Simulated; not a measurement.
**Geometry relaxation of Bi₈Br₄Cl₄O₇ (charge +2) (part 2 of 3)**

The same run, continued: Bi₈Br₄Cl₄O₇ (defect cell, 23 atoms in the cell, total charge +2); DFT PBE, scalar-relativistic, plane waves, PAW, no spin polarisation; cutoff 420 eV, 4×4×4 k-mesh, Gaussian smearing of 0.05 eV. The structure derives from a Materials Project entry. It belongs to a series of runs on one base structure; here: O vacancy after atom 20 has jumped, atoms relaxed.

Geometry of the input (Å; fractional positions):
```
0.0000  -7.8542  0.0000
-7.8542  0.0000  0.0000
0.0000  0.0000  -8.8209
Bi 0.2500  0.2500  0.1401
Bi 0.7500  0.2500  0.1401
Bi 0.2500  0.7500  0.1401
Bi 0.7500  0.7500  0.1401
Bi 0.5000  0.5000  0.8515
Bi 0.0000  0.5000  0.8515
Bi 0.5000  0.0000  0.8515
Bi 0.0000  0.0000  0.8515
Br 0.5000  0.5000  0.3235
Br 0.0000  0.5000  0.3235
Br 0.5000  0.0000  0.3235
Br 0.0000  0.0000  0.3235
Cl 0.2500  0.2500  0.6933
Cl 0.7500  0.2500  0.6933
Cl 0.2500  0.7500  0.6933
Cl 0.7500  0.7500  0.6933
O  0.7500  0.5000  0.9958
O  0.2500  0.0000  0.9958
O  0.7500  0.0000  0.9958
O  0.2500  0.5000  0.9958
O  0.0000  0.2500  0.9958
O  0.5000  0.7500  0.9958
O  0.0000  0.7500  0.9958
```

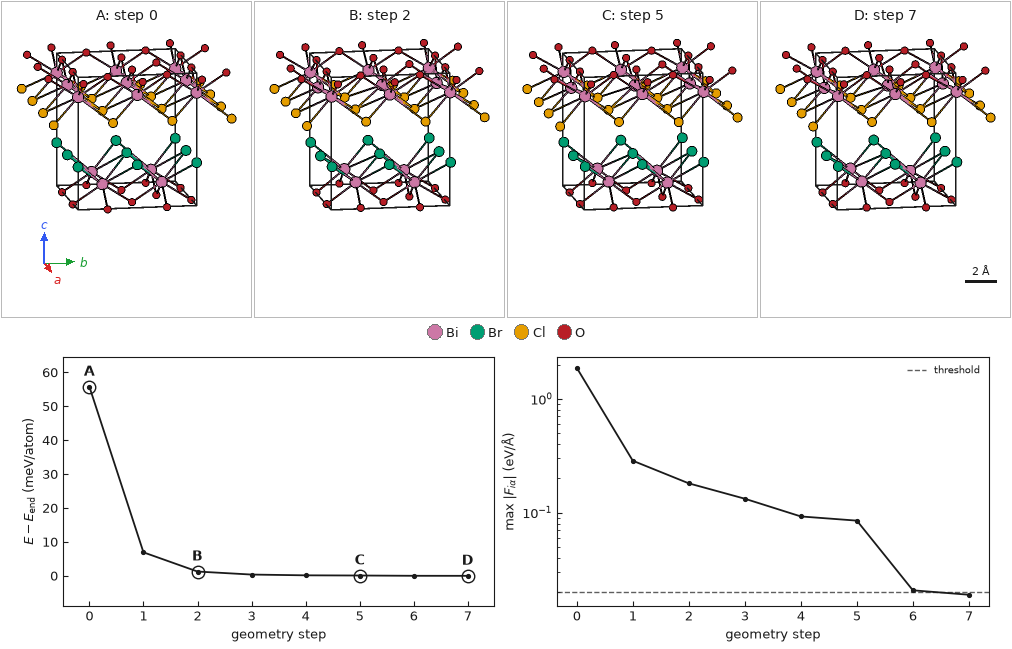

Frames of the relaxation (ball-and-stick view of the cell of the calculation, with bonded neighbours outside it, seen slightly off an axis) above the curves, on which the letters mark them (the first geometry is step 0 here and step 1 in the log).

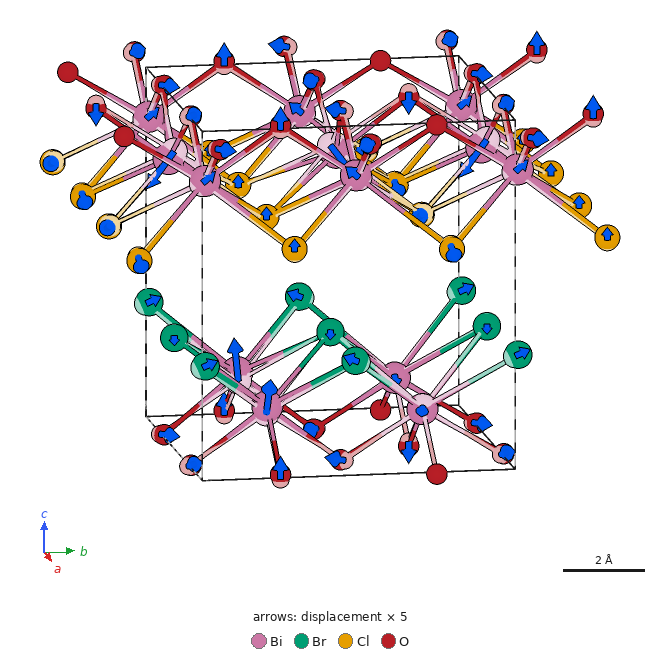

Start (faint) and end (solid) with the displacements as blue arrows, magnified 5 times (ball-and-stick view of the cell of the calculation, with bonded neighbours outside it, seen slightly off an axis). Over 7 geometry steps the energy falls by 55.8 meV per atom. The largest force component goes from 1.9 to 0.019 eV/Å. The largest moves, 0.24 Å, are those of Bi1, Bi2, Bi5 and Bi7. Largest moves by element: Bi 0.24 Å, Cl 0.16 Å, O 0.13 Å, Br 0.09 Å. The lattice vectors keep their values. Distances before and after: Bi5–Cl15 3.108 → 2.863 Å, Bi1–Br10 3.214 → 3.009 Å, Bi6–Cl15 3.108 → 3.298 Å, Bi3–Br10 3.214 → 3.340 Å. Among the angles that change: Bi1–O18–Bi7 107.2° → 121.4°, Bi5–Cl14–Bi7 78.4° → 85.6°, Bi5–O22–Bi7 114.1° → 107.2°. (Atoms are counted from 1 in the order of the input.)

```
SCF converged after 7 iterations
Free energy (F): -118617.342918 eV
Harris-Foulkes:  -118617.342918 eV  (|F-HF|=1.25e-8)
Internal energy: -118617.342918 eV  (E = F + TS)
E sigma→0 (E₀):  -118617.342918 eV
Fermi energy:    6.494941 eV
--- Per-component energies (eV) ---
  E_band       = -1320.956565
  E_kinetic    = 4769.313709
  E_local      = -24577.823831  (includes V_loc(G=0)·N_el)
  E_nonlocal   = 5237.574619
  E_hartree    = 9257.814480
  E_xc         = -3197.563849
  E_vxc        = -2692.581187  (∫ρ·V_xc dr)
  E_paw        = -98030.987169  (= ΣΔE_a)
  E_vpaw       = -2573.080850  (= ΣTr[D̂ρ^β])
  E_aug_tail   = 0.013469  (compensation charges beyond the density's cutoff)
  E_ewald      = -12075.684344
  E_smearing   = -0.000000  (= −TS)
  E_closure    = 0.000000  (closes the sum)
  E_deformation_potential = 24.944506  (in the stress; not in F)
  Σ components = -118617.342918   (vs F -118617.342918, Δ=0.00e0)
--- Forces (eV/Å), atoms counted from 1 ---
  atom   1  Bi     0.00000000    -0.00565994    -0.00500770
  atom   2  Bi     0.00000000     0.00565994    -0.00500770
  atom   3  Bi     0.00000000    -0.01890238    -0.01008869
  atom   4  Bi     0.00000000     0.01890238    -0.01008869
  atom   5  Bi    -0.00546954     0.00000000     0.00297765
  atom   6  Bi     0.01151276     0.00000000     0.00780354
  atom   7  Bi     0.00546954     0.00000000     0.00297765
  atom   8  Bi    -0.01151276     0.00000000     0.00780354
  atom   9  Br    -0.00124305     0.00000000     0.00049046
  atom  10  Br     0.00021910    -0.00000000     0.00151322
  atom  11  Br     0.00124305    -0.00000000     0.00049046
  atom  12  Br    -0.00021910     0.00000000     0.00151322
  atom  13  Cl     0.00000000     0.00317909    -0.00349437
  atom  14  Cl     0.00000000    -0.00317909    -0.00349437
  atom  15  Cl     0.00000000     0.00171862     0.00073962
  atom  16  Cl     0.00000000    -0.00171862     0.00073962
  atom  17  O     -0.00212418    -0.00201953     0.00139496
  atom  18  O      0.00212418     0.00201953     0.00139496
  atom  19  O      0.00212418    -0.00201953     0.00139496
  atom  20  O     -0.00212418     0.00201953     0.00139496
  atom  21  O      0.00000000     0.00000000     0.00966458
  atom  22  O      0.00000000     0.00000000    -0.00957182
  atom  23  O      0.00000000     0.00000000     0.00443678
  max |Σ_I F_I| component: 2.32e-5 eV/Å
--- Stress (GPa, compression-positive) ---
       -0.470341       0.000000       0.000000
        0.000000      -0.716855       0.000000
        0.000000       0.000000      -0.232267
  P = ⅓ Tr σ = -0.4732 GPa (-4.732 kbar)
--- Band table (eV; the first three rows and the last of 27) ---
  k-point 0: bands = ["-16.6569", "-16.6245", "-16.5683", "-16.5589", "-16.5486", "-16.5350", "-16.5189", "-16.5114", "-16.4885", "-16.4822", "-16.4789", "-16.4733", "-16.4676", "-16.4615", "-16.4498", "-16.4495", "-16.4372", "-16.4371", "-16.4210", "-16.4121", "-16.4044", "-16.3949", "-16.3853", "-16.3833", "-16.3725", "-16.3688", "-16.3573", "-16.3540", "-16.3410", "-16.3375", "-16.3365", "-16.3122", "-16.2881", "-16.2875", "-16.2751", "-16.2745", "-16.2743", "-16.2638", "-16.2574", "-16.2476", "-12.5621", "-11.8738", "-11.2863", "-11.1609", "-11.1601", "-10.8682", "-10.5385", "-8.1925", "-7.9300", "-7.8468", "-7.6046", "-7.5651", "-7.3952", "-7.3771", "-7.1405", "-4.0830", "-4.0364", "-3.9929", "-3.7672", "-3.6740", "-3.6384", "-3.4467", "-1.9181", "1.2801", "1.3482", "1.4342", "1.4381", "1.4467", "1.8464", "1.8585", "2.3457", "2.4243", "2.4562", "2.6762", "2.8015", "2.8171", "2.8789", "2.9980", "3.0255", "3.0339", "3.0551", "3.3871", "3.4491", "3.9011", "4.0243", "4.0362", "4.1556", "4.2564", "4.2573", "4.4789", "4.4968", "4.5139", "4.5604", "4.5907", "4.5929", "4.6119", "4.7963", "4.8434", "4.8945", "4.8953", "4.9533", "5.0448", "5.2151", "5.2449", "5.2505", "5.3174", "5.3623", "5.4034", "7.4790", "8.5072", "8.7593", "9.1825", "9.2438", "9.2904", "9.3534", "9.5081", "9.8884", "9.9586", "10.3479", "10.4134", "10.4307", "10.5540", "10.6407", "10.7221", "10.8057", "10.8533", "10.9133", "10.9780", "11.4048", "11.6641", "12.0360"]
  k-point 1: bands = ["-16.6569", "-16.6245", "-16.5683", "-16.5589", "-16.5486", "-16.5350", "-16.5189", "-16.5114", "-16.4885", "-16.4822", "-16.4789", "-16.4733", "-16.4676", "-16.4615", "-16.4498", "-16.4495", "-16.4372", "-16.4371", "-16.4210", "-16.4121", "-16.4044", "-16.3949", "-16.3853", "-16.3833", "-16.3725", "-16.3688", "-16.3573", "-16.3540", "-16.3410", "-16.3375", "-16.3365", "-16.3121", "-16.2881", "-16.2876", "-16.2751", "-16.2745", "-16.2743", "-16.2638", "-16.2574", "-16.2476", "-12.5620", "-11.8738", "-11.2863", "-11.1609", "-11.1601", "-10.8682", "-10.5385", "-8.2048", "-7.9225", "-7.8470", "-7.5999", "-7.5653", "-7.3953", "-7.3753", "-7.1406", "-4.0839", "-4.0370", "-3.9893", "-3.7704", "-3.6729", "-3.6378", "-3.4499", "-1.9201", "1.2715", "1.3592", "1.4164", "1.4426", "1.4527", "1.8698", "1.8810", "2.3890", "2.4223", "2.4568", "2.6691", "2.8033", "2.8799", "2.9001", "2.9667", "2.9850", "3.0035", "3.0319", "3.4162", "3.4764", "3.8456", "4.0048", "4.0152", "4.0797", "4.1967", "4.2693", "4.4565", "4.4996", "4.5333", "4.5423", "4.5906", "4.6068", "4.6257", "4.7561", "4.8446", "4.9100", "4.9307", "5.0246", "5.0685", "5.2136", "5.2328", "5.2900", "5.2952", "5.3396", "5.4326", "7.4730", "8.4082", "8.7927", "9.0981", "9.2568", "9.3247", "9.3895", "9.5115", "9.8482", "9.9363", "10.3592", "10.4303", "10.4362", "10.5507", "10.5962", "10.7306", "10.8305", "10.8544", "10.9025", "10.9665", "11.3483", "11.5659", "12.0439"]
  k-point 2: bands = ["-16.6569", "-16.6245", "-16.5683", "-16.5589", "-16.5486", "-16.5350", "-16.5189", "-16.5114", "-16.4885", "-16.4822", "-16.4789", "-16.4733", "-16.4676", "-16.4615", "-16.4498", "-16.4495", "-16.4372", "-16.4371", "-16.4210", "-16.4121", "-16.4044", "-16.3949", "-16.3853", "-16.3833", "-16.3725", "-16.3688", "-16.3573", "-16.3540", "-16.3410", "-16.3375", "-16.3365", "-16.3121", "-16.2881", "-16.2876", "-16.2751", "-16.2745", "-16.2743", "-16.2638", "-16.2574", "-16.2476", "-12.5619", "-11.8737", "-11.2863", "-11.1608", "-11.1600", "-10.8682", "-10.5384", "-8.2163", "-7.9160", "-7.8471", "-7.5952", "-7.5656", "-7.3954", "-7.3734", "-7.1407", "-4.0849", "-4.0377", "-3.9856", "-3.7736", "-3.6719", "-3.6373", "-3.4531", "-1.9222", "1.2630", "1.3704", "1.3994", "1.4469", "1.4586", "1.8960", "1.9056", "2.4142", "2.4407", "2.4534", "2.6649", "2.8039", "2.8588", "2.9401", "2.9445", "2.9638", "2.9923", "3.0484", "3.4383", "3.4980", "3.7826", "3.9859", "3.9964", "4.0250", "4.1251", "4.2758", "4.4358", "4.5035", "4.5287", "4.5310", "4.5892", "4.5917", "4.6450", "4.7385", "4.8553", "4.9191", "4.9599", "5.1036", "5.1458", "5.1748", "5.2123", "5.2791", "5.3147", "5.3255", "5.4565", "7.4647", "8.3060", "8.8320", "9.0202", "9.2723", "9.2951", "9.4961", "9.5195", "9.8058", "9.9158", "10.3713", "10.4408", "10.4440", "10.5415", "10.5466", "10.7423", "10.8312", "10.8572", "10.9169", "10.9549", "11.2937", "11.4600", "12.0522"]
  k-point 26: bands = ["-16.6488", "-16.6270", "-16.5602", "-16.5596", "-16.5368", "-16.5330", "-16.5028", "-16.5001", "-16.4878", "-16.4878", "-16.4846", "-16.4772", "-16.4673", "-16.4590", "-16.4497", "-16.4409", "-16.4408", "-16.4400", "-16.4217", "-16.4043", "-16.3989", "-16.3947", "-16.3894", "-16.3822", "-16.3776", "-16.3735", "-16.3651", "-16.3625", "-16.3479", "-16.3424", "-16.3204", "-16.3003", "-16.2956", "-16.2874", "-16.2866", "-16.2849", "-16.2750", "-16.2748", "-16.2569", "-16.2564", "-12.1809", "-12.1792", "-11.7391", "-11.2135", "-10.7563", "-10.7467", "-10.6429", "-8.1143", "-7.8848", "-7.8155", "-7.6180", "-7.5441", "-7.5268", "-7.3203", "-7.3058", "-4.1646", "-4.0514", "-4.0247", "-3.9778", "-3.4919", "-2.9491", "-2.8583", "-2.8091", "0.8610", "1.1940", "1.2373", "1.2545", "1.9262", "1.9660", "1.9803", "2.2746", "2.3219", "2.3633", "2.5777", "2.5983", "2.8878", "2.9436", "3.0211", "3.0338", "3.3640", "3.3857", "3.4190", "3.6052", "4.0395", "4.0775", "4.1577", "4.2313", "4.2544", "4.3102", "4.3665", "4.3900", "4.4173", "4.4490", "4.4627", "4.5225", "4.6041", "4.6576", "4.6789", "4.7819", "4.8456", "4.9159", "4.9773", "5.0065", "5.1053", "5.2449", "5.3070", "5.3305", "5.4578", "7.7477", "8.8659", "8.8663", "8.8846", "9.1134", "9.4866", "9.4908", "10.0041", "10.1642", "10.2307", "10.2325", "10.3163", "10.5885", "10.5950", "10.6767", "10.7167", "10.8370", "11.0148", "11.0172", "11.0481", "11.0676", "11.1165", "11.1635"]
--- Relaxed structure (8 steps of the walk, 8 accepted, 0 SCFs on fresh bases) ---
  F+E_penalty+E_count = -118617.34291842 eV   max|allowed force component| = 1.890e-2 eV/Å
  atoms:
    - { symbol: Bi, position: [0.2345531300360943, 0.25, 0.16235644943038632] }
    - { symbol: Bi, position: [0.7654468699639057, 0.25, 0.16235644943038632] }
    - { symbol: Bi, position: [0.2558043771316682, 0.7499999999999999, 0.13324844587655799] }
    - { symbol: Bi, position: [0.7441956228683317, 0.7499999999999999, 0.13324844587655799] }
    - { symbol: Bi, position: [0.5, 0.5179524225998133, 0.8301568453990491] }
    - { symbol: Bi, position: [4.9214754908268923e-20, 0.4911754280448238, 0.8583452898625511] }
    - { symbol: Bi, position: [0.5, -0.01795242259981339, 0.8301568453990491] }
    - { symbol: Bi, position: [4.9214754908268923e-20, 0.008824571955176176, 0.8583452898625511] }
    - { symbol: Br, position: [0.5, 0.4998205257735031, 0.3173697547141609] }
    - { symbol: Br, position: [4.9214754908268923e-20, 0.48963531744345523, 0.3274491533796466] }
    - { symbol: Br, position: [0.5, 0.00017947422649683756, 0.3173697547141609] }
    - { symbol: Br, position: [4.9214754908268923e-20, 0.010364682556544734, 0.3274491533796466] }
    - { symbol: Cl, position: [0.24980117221801876, 0.25, 0.7010149745305811] }
    - { symbol: Cl, position: [0.7501988277819811, 0.25, 0.7010149745305811] }
    - { symbol: Cl, position: [0.2691064549699243, 0.7499999999999999, 0.6872887420051026] }
    - { symbol: Cl, position: [0.7308935450300755, 0.7499999999999999, 0.6872887420051026] }
    - { symbol: O, position: [0.7383677063763601, 0.48896261980338085, 0.9958700787412273] }
    - { symbol: O, position: [0.26163229362364, 0.011037380196619128, 0.9958700787412273] }
    - { symbol: O, position: [0.7383677063763601, 0.011037380196619128, 0.9958700787412273] }
    - { symbol: O, position: [0.26163229362364, 0.48896261980338085, 0.9958700787412273] }
    - { symbol: O, position: [4.9214754908268923e-20, 0.25, 1.0095207825096064] }
    - { symbol: O, position: [0.5, 0.7499999999999999, 0.9826111414426837] }
    - { symbol: O, position: [4.9214754908268923e-20, 0.7499999999999999, 0.9941772571867303] }
```

Trajectory as extended XYZ (Å, eV, eV/Å), 8 frames, from step=1 to step=8
```
23
Lattice="0.0000 -7.8542 0.0000 -7.8542 0.0000 0.0000 0.0000 0.0000 -8.8209" Properties=species:S:1:pos:R:3:forces:R:3 step=1 energy=-118616.06023
Bi   -1.9635   -1.9635   -1.2362    0.0000   1.6844  -0.8903
Bi   -1.9635   -5.8906   -1.2362    0.0000  -1.6844  -0.8903
Bi   -5.8906   -1.9635   -1.2362    0.0000  -0.0409  -0.3312
Bi   -5.8906   -5.8906   -1.2362    0.0000   0.0409  -0.3312
Bi   -3.9271   -3.9271   -7.5111   -1.8737   0.0000   0.8048
Bi   -3.9271    0.0000   -7.5111    0.0232   0.0000   0.3547
Bi    0.0000   -3.9271   -7.5111    1.8737   0.0000   0.8048
Bi    0.0000    0.0000   -7.5111   -0.0232   0.0000   0.3547
Br   -3.9271   -3.9271   -2.8539    0.1483   0.0000   0.2714
Br   -3.9271    0.0000   -2.8539    0.5384   0.0000   0.1703
Br    0.0000   -3.9271   -2.8539   -0.1483   0.0000   0.2714
Br    0.0000    0.0000   -2.8539   -0.5384   0.0000   0.1703
Cl   -1.9635   -1.9635   -6.1155    0.0000  -0.2304  -0.3230
Cl   -1.9635   -5.8906   -6.1155    0.0000   0.2304  -0.3230
Cl   -5.8906   -1.9635   -6.1155    0.0000  -0.5481  -0.1302
Cl   -5.8906   -5.8906   -6.1155    0.0000   0.5481  -0.1302
O    -3.9271   -5.8906   -8.7834    0.5542   0.6208   0.0200
O     0.0000   -1.9635   -8.7834   -0.5542  -0.6208   0.0200
O     0.0000   -5.8906   -8.7834   -0.5542   0.6208   0.0200
O    -3.9271   -1.9635   -8.7834    0.5542  -0.6208   0.0200
O    -1.9635    0.0000   -8.7834    0.0000   0.0000  -0.5740
O    -5.8906   -3.9271   -8.7834    0.0000   0.0000   0.6356
O    -5.8906    0.0000   -8.7834    0.0000   0.0000   0.0055
```

Cost: the PBE relaxation behind this (23 atoms in its input) took 3.9 min of wall time on 4 threads (processor not recorded). Command: `dft run input.yaml --threads 4 --pin off --max-ram 9216MiB --backend cpu --events-out ev --progress --plain --runs-dir out`. The program was a development build.
